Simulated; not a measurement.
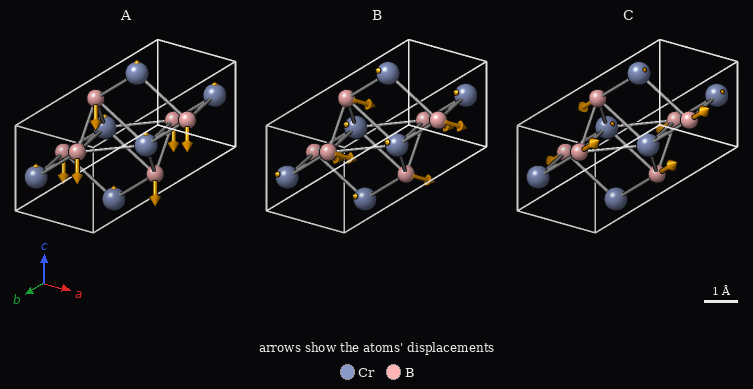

Modes of a crystal of CrB, space group Cmcm (No. 63), at the zone centre. The orange arrows give the relative displacements of the atoms. Style: ball-and-stick. Shown: the conventional cell (2 times the calculation's cell), from a free direction. Lengths and directions refer to the drawn axes.

Level of theory: DFT PBE, scalar-relativistic, plane waves, PAW.

The frequencies depend somewhat on the k-mesh and the smearing.

**Which are infrared-active and which Raman-active?**

A is B₁u, infrared-active by symmetry (549 cm⁻¹). B is B₃u, infrared-active by symmetry (621 cm⁻¹). C is A_g, Raman-active by symmetry (682 cm⁻¹). The crystal has a centre of inversion, so no mode is both. In a metal the free carriers screen the infrared response.

Limits of the set-up: an element that often carries a moment was run without spin polarisation.

Timing: the PBE phonon run behind this took 22 min of wall time on one thread of Intel Xeon at 2.5 GHz (Skylake/Cascade Lake), with a peak memory of 1.6 GiB. The host was shared with other jobs. The program was a development build.
